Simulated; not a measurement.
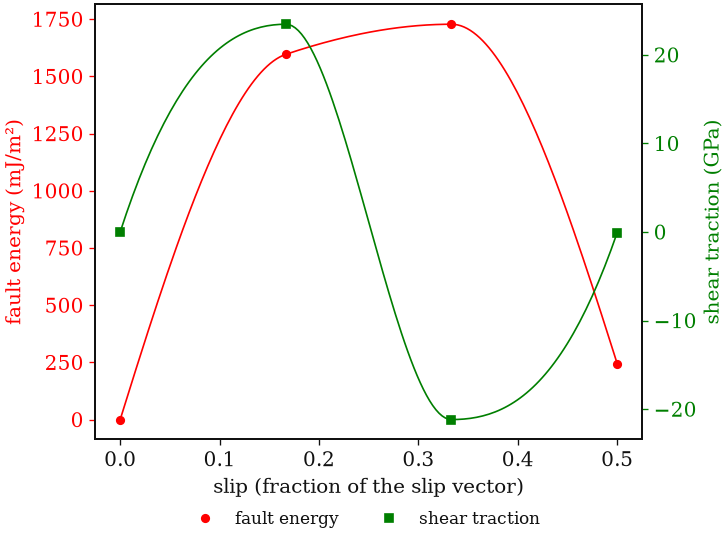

**Figure.** Fault energy and shear traction against slip for Al₂Cu, space group Fm-3m (No. 225).

The highest fault energy among the points, a lower bound to the barrier to rigid slip along this vector, is 1730 mJ/m² at slip 0.333; a local minimum shows at slip 0.5 or so, which may mark a metastable fault. The shear traction goes from 0.00 GPa at slip 0.0000 to −0.08 GPa at 0.5000, not monotonically, with a high of 23.45 GPa at 0.1667 and a low of −21.18 GPa at 0.3333.

Method: rigid slide of a crystal across a plane by tilting cell vector c, one fault a cell, unrelaxed, by plane-wave density functional theory with PAW datasets, free energies less that of the undisturbed cell; scalar-relativistic. Level: PBEsol, no spin polarisation.

- wave cutoff: 420 eV
- k mesh: 12×12×4
- occupations: Gaussian
- smearing width: 0.15 eV
- k shift: (0, 0, 0) (mesh steps)
- start: relaxed
- height of the cut: 0 (fraction of cell vector c)
- slip vector: (1, 1) (multiples of cell vectors a and b)

Starting cell:
```
CELL_PARAMETERS angstrom
-2.02463 -2.02463 -2.86301
-2.02463 -2.02463 2.86301
-8.09853 8.09853 0.00000
ATOMIC_POSITIONS crystal
Al 0.00000 0.50000 0.31250
Al 0.50000 0.00000 0.06250
Al 0.00000 0.50000 0.81250
Al 0.50000 0.00000 0.56250
Al 0.00000 0.50000 0.06250
Al 0.50000 0.00000 0.81250
Al 0.00000 0.50000 0.56250
Al 0.50000 0.00000 0.31250
Cu 0.00000 0.00000 0.18750
Cu 0.50000 0.50000 0.93750
Cu 0.00000 0.00000 0.68750
Cu 0.50000 0.50000 0.43750
```

Time and hardware: 4 of the runs behind this (PBEsol single point; inputs of 12 atoms) took 40 to 89 s of wall time each, on 2 threads of Intel Xeon Platinum 8488C (Sapphire Rapids). Launch command: `dft run input.yaml --threads 2 --pin off --max-ram 5120MiB --backend cpu --events-out ev --progress --plain --runs-dir out`. The hosts were shared, so the times are rough. The program was a development build.
